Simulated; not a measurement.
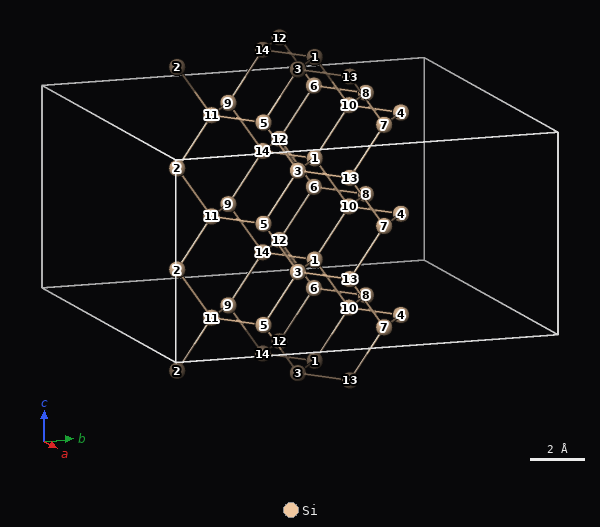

Figure 1. The structure as given in the input (ball-and-stick view of the 2 repeat of the cell, with the vacuum cut short, seen slightly off an axis; neighbours outside the cell are drawn fainter; atoms are numbered from 1 in the order of the input). An atom can appear more than once, as a periodic image. Near neighbours in the periodic cell (some may lie outside the picture): Si has 4 Si at 2.37 Å; Si has 2 Si at 2.37 Å; Si has 3 Si at 2.37 Å.

**Run report: Si, geometry relaxation (part 1 of 4)**

- system: Si (14 atoms in the cell)
- method: DFT PBE, scalar-relativistic, plane waves, PAW, spin-polarised

The structure derives from an entry of the Crystallography Open Database. It belongs to a series of runs on one base structure; here: wire along [1 1 0], 14 atoms a period. Figures and captions count atoms from 1; the log counts them from 0 in places.

The input
```yaml
crystal:
  lattice:
    - [16.7, 0.0, 0.0]
    - [0.0, 17.5, 0.0]
    - [0.0, 0.0, 3.8676454502]
  atoms:
    - { symbol: Si, position: [0.5, 0.5781382379, 0.5], spin: 0.3 }
    - { symbol: Si, position: [0.5, 0.2655852864, 0.5], spin: 0.3 }
    - { symbol: Si, position: [0.615797768, 0.5, 0.5], spin: 0.3 }
    - { symbol: Si, position: [0.615797768, 0.7344147136, 0.0], spin: 0.3 }
    - { symbol: Si, position: [0.615797768, 0.4218617621, 0.0], spin: 0.3 }
    - { symbol: Si, position: [0.2684044641, 0.6562764757, 0.0], spin: 0.3 }
    - { symbol: Si, position: [0.7315955359, 0.6562764757, 0.0], spin: 0.3 }
    - { symbol: Si, position: [0.384202232, 0.7344147136, 0.0], spin: 0.3 }
    - { symbol: Si, position: [0.384202232, 0.4218617621, 0.0], spin: 0.3 }
    - { symbol: Si, position: [0.5, 0.6562764757, 0.0], spin: 0.3 }
    - { symbol: Si, position: [0.5, 0.3437235243, 0.0], spin: 0.3 }
    - { symbol: Si, position: [0.2684044641, 0.5781382379, 0.5], spin: 0.3 }
    - { symbol: Si, position: [0.7315955359, 0.5781382379, 0.5], spin: 0.3 }
    - { symbol: Si, position: [0.384202232, 0.5, 0.5], spin: 0.3 }
basis:
  ecutwfc: 420
kpoints:
  mp_grid: { grid: [1, 1, 9] }
hamiltonian:
  xc: pbe
scf:
  occupations: { method: gaussian, width: 0.05 }
  lower_state_search: "off"
output:
  forces: true
  stress: true
  eigenvalues: true
  populations: true
  write_density: true
  write_potential: true
  elf: true
  volumetric_format: npy
magnetization:
  spin_polarized: true
relax:
  adjacent_minimum: "off"
  f_tol: 0.02
  max_steps: 45
  cell: { fix: [a, b, alpha, beta, gamma], stress_tol: 0.03 }
```

Machine: 4 threads of Arm Neoverse V1, 24 GiB of memory available, shared host.

Command:
```bash
dft run input.yaml --threads 4 --pin off --max-ram 11264MiB --backend cpu --events-out ev --progress --plain --runs-dir out
```

Log
```
Engine: dft, aarch64-unknown-linux-gnu
Pseudopotentials: kind: paw
Pseudopotential: Si, paw, valence charge 4, recommended cutoff 420 eV (normal), Si.paw
Functional definition: PBE
  parameter kappa = 0.804
  parameter beta = 0.06672455060314922
  exchange = pbe_x(kappa = kappa, mu = beta*pi^2/3)
  correlation = pbe_c(beta = beta)
Crystal: 14 atoms, lattice volume = 1130.319 Å³
Basis set: ecut = 420 eV, 22093 PW (Γ), exchange–correlation on 240×240×54 points (8 copies of the dense FFT grid, shifted against one another)
Bands: 45, of which v1, the nominal top of the filled ones, is band 28 counted from 1 (27 counted from 0)
Symmetry: 4 space group operations
Space group: Pmm2 (ITA 25), of the structure as read, at distance tolerance 1.0e-4 Å
Magnetic group: BNS 25.57 (UNI 155), of the structure as read, at distance tolerance 1.0e-4 Å
k-points: 5 of 9
Non-local potential: Si, projectors of the file, l = 0: 2, l = 1: 2, l = 2: 2
PAW form: soft (Blöchl's): semilocal exchange-correlation on the pseudo side does not see the compensation charge
PAW one-centre angular grid: Si, 110 points (default); XC on 64 Gauss nodes
Initial density: superposition of atomic densities (neutral atoms: chi_scale 0, normalization atom)
Starting moments: Σ|m| = 4.2 μB on 14 of 14 sites
Initial wavefunctions: pseudopotential atomic-orbital guess
Functional: x = pbe(κ = 0.804, μ = 0.2195149727645171), c = pbe(β = 0.06672455060314922)
SCF iter   1: F=—  HF=-8890.982313 eV  |F-HF|=—  |Δ(HF+E_count)|=         —  Δρ=1.13e-2 (↑9.57e-3 ↓1.13e-2)  dr2=8.99e0  dr2_m=9.77e-2  M=1.308 μB ∫|m|=1.308 μB  β_m=0.30  ethr=3.10e-3  ⟨swp⟩=9.6  Hψ=2765  notcnv=0  defer=4
preconditioner: auto → LDOS  [metal: Δε(μ)=0.022 eV  Ē_g=7.167 eV  σ=0.050 eV  W_gap=0.24  n_scr=66 (ndim 8)  ℏωp=8.3 eV  f_vac=0.579  D(μ)=15.52/eV (n_scr^D=60)]
spin=Collinear: LDOS preconditioning applied to the charge; magnetization (m = ρ↑ − ρ↓) channel mixes plain (no charge-response kernel on spin).
SCF iter   2: F=—  HF=-8890.045267 eV  |F-HF|=—  |Δ(HF+E_count)|=   9.37e-1  Δρ=7.91e-3 (↑6.54e-3 ↓7.91e-3)  dr2=4.75e0  dr2_m=5.18e-2  M=1.219 μB ∫|m|=1.219 μB  β_m=0.30  ethr=3.10e-3  ⟨swp⟩=2.0  Hψ=600  notcnv=0  defer=42
SCF iter   3: F=—  HF=-8889.185876 eV  |F-HF|=—  |Δ(HF+E_count)|=   8.59e-1  Δρ=2.92e-3 (↑2.58e-3 ↓2.92e-3)  dr2=7.95e-1  dr2_m=2.49e-2  M=1.313 μB ∫|m|=1.313 μB  β_m=0.30  ethr=3.10e-3  ⟨swp⟩=3.1  Hψ=697  notcnv=0  defer=42
SCF iter   4: F=—  HF=-8889.178539 eV  |F-HF|=—  |Δ(HF+E_count)|=   7.34e-3  Δρ=1.89e-3 (↑1.19e-3 ↓1.89e-3)  dr2=3.13e-1  dr2_m=1.44e-2  M=1.142 μB ∫|m|=1.144 μB  β_m=0.30  ethr=1.42e-3  ⟨swp⟩=3.4  Hψ=812  notcnv=0  defer=104
SCF iter   5: F=—  HF=-8889.150083 eV  |F-HF|=—  |Δ(HF+E_count)|=   2.85e-2  Δρ=1.21e-3 (↑1.19e-3 ↓1.21e-3)  dr2=7.14e-2  dr2_m=7.68e-3  M=1.121 μB ∫|m|=1.126 μB  β_m=0.30  ethr=5.59e-4  ⟨swp⟩=2.6  Hψ=541  notcnv=0  defer=104
SCF iter   6: F=—  HF=-8889.156961 eV  |F-HF|=—  |Δ(HF+E_count)|=   6.88e-3  Δρ=7.15e-4 (↑6.34e-4 ↓7.15e-4)  dr2=4.92e-3  dr2_m=4.42e-3  M=1.061 μB ∫|m|=1.070 μB  β_m=0.30  ethr=1.27e-4  ⟨swp⟩=2.8  Hψ=593  notcnv=0  defer=104
SCF iter   7: F=—  HF=-8889.160844 eV  |F-HF|=—  |Δ(HF+E_count)|=   3.88e-3  Δρ=5.13e-4 (↑5.13e-4 ↓5.01e-4)  dr2=1.20e-3  dr2_m=2.53e-3  M=1.026 μB ∫|m|=1.039 μB  β_m=0.30  ethr=8.79e-6  ⟨swp⟩=2.1  Hψ=599  notcnv=0  defer=104
Mixer restart at iter 7: flushing history
spin-set hold released at iteration 7 (site moments contracting): the magnetisation degrees of freedom join the quasi-Newton model from the next iteration; the mixer history was flushed
SCF iter   8: F=—  HF=-8889.163308 eV  |F-HF|=—  |Δ(HF+E_count)|=   2.46e-3  Δρ=3.92e-4 (↑3.92e-4 ↓3.81e-4)  dr2=6.17e-4  dr2_m=1.47e-3  M=0.996 μB ∫|m|=1.012 μB  β_m=0.65  ethr=2.15e-6  ⟨swp⟩=2.0  Hψ=452  notcnv=0  defer=104
SCF iter   9: F=—  HF=-8889.166943 eV  |F-HF|=—  |Δ(HF+E_count)|=   3.64e-3  Δρ=6.83e-5 (↑6.83e-5 ↓6.35e-5)  dr2=2.60e-4  dr2_m=3.71e-5  M=0.892 μB ∫|m|=0.924 μB  β_m=0.82  ethr=1.10e-6  ⟨swp⟩=2.1  Hψ=634  notcnv=0  defer=104
SCF iter  10: F=—  HF=-8889.167058 eV  |F-HF|=—  |Δ(HF+E_count)|=   1.14e-4  Δρ=4.39e-5 (↑4.39e-5 ↓4.01e-5)  dr2=1.58e-4  dr2_m=1.43e-5  M=0.876 μB ∫|m|=0.908 μB  β_m=0.91  ethr=4.64e-7  ⟨swp⟩=2.4  Hψ=498  notcnv=0  defer=104
SCF iter  11: F=—  HF=-8889.167134 eV  |F-HF|=—  |Δ(HF+E_count)|=   7.66e-5  Δρ=1.10e-5 (↑9.42e-6 ↓1.10e-5)  dr2=1.96e-5  dr2_m=4.07e-7  M=0.850 μB ∫|m|=0.884 μB  β_m=0.83  ethr=2.82e-7  ⟨swp⟩=2.0  Hψ=608  notcnv=0  defer=104
SCF iter  12: F=—  HF=-8889.167021 eV  |F-HF|=—  |Δ(HF+E_count)|=   1.13e-4  Δρ=4.75e-6 (↑4.75e-6 ↓4.67e-6)  dr2=7.41e-7  dr2_m=1.70e-7  M=0.847 μB ∫|m|=0.881 μB  β_m=0.82  ethr=3.51e-8  ⟨swp⟩=2.9  Hψ=816  notcnv=0  defer=104
SCF iter  13: F=—  HF=-8889.167022 eV  |F-HF|=—  |Δ(HF+E_count)|=   8.01e-7  Δρ=2.92e-6 (↑2.92e-6 ↓2.30e-6)  dr2=1.59e-7  dr2_m=6.33e-8  M=0.849 μB ∫|m|=0.882 μB  β_m=0.89  ethr=1.32e-9  ⟨swp⟩=2.0  Hψ=607  notcnv=0  defer=104
SCF iter  14: F=—  HF=-8889.167022 eV  |F-HF|=—  |Δ(HF+E_count)|=   3.03e-7  Δρ=2.09e-6 (↑2.09e-6 ↓1.80e-6)  dr2=1.79e-7  dr2_m=3.43e-8  M=0.850 μB ∫|m|=0.883 μB  β_m=0.95  ethr=1.79e-10  ⟨swp⟩=26.8  Hψ=4687  notcnv=0
iter 15 did not close the SCF: its close was put off for a magnetic moment that had not settled (scf_convergence_deferred on its scf_iter line)
SCF iter  15: F=-8889.167022 eV  HF=-8889.167022 eV  |F-HF|=1.77e-8  |Δ(HF+E_count)|=   1.90e-7  Δρ=1.76e-6 (↑1.30e-6 ↓1.76e-6)  dr2=6.05e-8  dr2_m=2.17e-8  M=0.851 μB ∫|m|=0.885 μB  β_m=0.97  ethr=1.79e-10  ⟨swp⟩=8.8  Hψ=3007  notcnv=0
iter 16 did not close the SCF: its close was put off for a magnetic moment that had not settled (scf_convergence_deferred on its scf_iter line)
SCF iter  16: F=-8889.167022 eV  HF=-8889.167023 eV  |F-HF|=1.51e-8  |Δ(HF+E_count)|=   1.68e-7  Δρ=1.65e-6 (↑9.88e-7 ↓1.65e-6)  dr2=7.65e-8  dr2_m=1.61e-8  M=0.853 μB ∫|m|=0.886 μB  β_m=0.99  ethr=1.08e-10  ⟨swp⟩=8.2  Hψ=2929  notcnv=0
iter 17 did not close the SCF: its close was put off for a magnetic moment that had not settled (scf_convergence_deferred on its scf_iter line)
SCF iter  17: F=-8889.167023 eV  HF=-8889.167023 eV  |F-HF|=1.38e-10  |Δ(HF+E_count)|=   1.40e-7  Δρ=1.36e-6 (↑7.25e-7 ↓1.36e-6)  dr2=4.06e-8  dr2_m=1.00e-8  M=0.854 μB ∫|m|=0.887 μB  β_m=0.99  ethr=1.08e-10  ⟨swp⟩=8.5  Hψ=2957  notcnv=0
iter 18 did not close the SCF: its close was put off for a magnetic moment that had not settled (scf_convergence_deferred on its scf_iter line)
SCF iter  18: F=-8889.167023 eV  HF=-8889.167023 eV  |F-HF|=7.35e-9  |Δ(HF+E_count)|=   2.66e-7  Δρ=5.19e-7 (↑4.35e-7 ↓5.19e-7)  dr2=1.82e-8  dr2_m=1.31e-9  M=0.858 μB ∫|m|=0.892 μB  β_m=0.92  ethr=7.26e-11  ⟨swp⟩=9.5  Hψ=3531  notcnv=0
iter 19 did not close the SCF: its close was put off for a magnetic moment that had not settled (scf_convergence_deferred on its scf_iter line)
SCF iter  19: F=-8889.167023 eV  HF=-8889.167023 eV  |F-HF|=9.51e-10  |Δ(HF+E_count)|=   3.03e-8  Δρ=2.60e-7 (↑2.42e-7 ↓2.60e-7)  dr2=3.65e-9  dr2_m=4.57e-10  M=0.859 μB ∫|m|=0.893 μB  β_m=0.87  ethr=3.26e-11  ⟨swp⟩=8.6  Hψ=2934  notcnv=0
iter 20 did not close the SCF: its close was put off for a magnetic moment that had not settled (scf_convergence_deferred on its scf_iter line)
SCF iter  20: F=-8889.167023 eV  HF=-8889.167023 eV  |F-HF|=1.13e-10  |Δ(HF+E_count)|=   3.12e-9  Δρ=1.66e-7 (↑1.61e-7 ↓1.66e-7)  dr2=9.36e-10  dr2_m=2.40e-10  M=0.860 μB ∫|m|=0.894 μB  β_m=0.91  ethr=6.52e-12  ⟨swp⟩=7.0  Hψ=2616  notcnv=0
iter 21 did not close the SCF: its close was put off for a magnetic moment that had not settled (scf_convergence_deferred on its scf_iter line)
SCF iter  21: F=-8889.167023 eV  HF=-8889.167023 eV  |F-HF|=1.09e-11  |Δ(HF+E_count)|=   1.53e-9  Δρ=9.13e-8 (↑9.03e-8 ↓9.13e-8)  dr2=2.75e-10  dr2_m=7.49e-11  M=0.860 μB ∫|m|=0.894 μB  β_m=0.94  ethr=1.67e-12  ⟨swp⟩=6.3  Hψ=2611  notcnv=0
SCF iter  22: F=-8889.167023 eV  HF=-8889.167023 eV  |F-HF|=4.00e-11  |Δ(HF+E_count)|=  5.06e-10  Δρ=4.83e-8 (↑3.96e-8 ↓4.83e-8)  dr2=3.66e-11  dr2_m=1.76e-11  M=0.860 μB ∫|m|=0.894 μB  ethr=1.00e-12  ⟨swp⟩=5.0  Hψ=2237  notcnv=0
SCF 1 converged in 22 iterations: F = -8889.167023 eV  dr2 = 3.66e-11
  greatest PAW one-centre occupation: 0.715 electrons in one spin orbital (limit 2), on the Si atom at site 1 (counted from 0), in its partial waves of l = 0
relax step   1: F+E_penalty+E_count = -8889.16702294 eV  Δ(F+E_penalty+E_count) = +0.000e0 eV  max|allowed force component| = 1.050e0 eV/Å  Δτ_max = 0.0000 Å  P = -0.555 GPa  Ω = 1130.319 Å³  fix = [a, b, alpha, beta, gamma]  reactions: a -0.444, b -0.320 GPa  (22 SCF iters, accepted)
Crystal: 14 atoms, lattice volume = 1121.663 Å³
Basis set: ecut = 420 eV, 21969 PW (Γ), exchange–correlation on 240×240×54 points (8 copies of the dense FFT grid, shifted against one another)
Initial density: handed on by an earlier stage of this run
Starting moments: Σ|m| = 4.2 μB on 14 of 14 sites; this step starts from the density that it was given
Initial wavefunctions: those handed on with the density
iter 1 solved again at ethr=8.40e-4 eV; its pass at ethr=3.10e-3 eV (dr2=4.71e-1 eV) is discarded
```

Time and hardware: the PBE cell relaxation behind this (14 atoms in its input) needed 16 min on 4 threads of Arm Neoverse V1. The machine was shared, so the time is rough. The program was a development build.
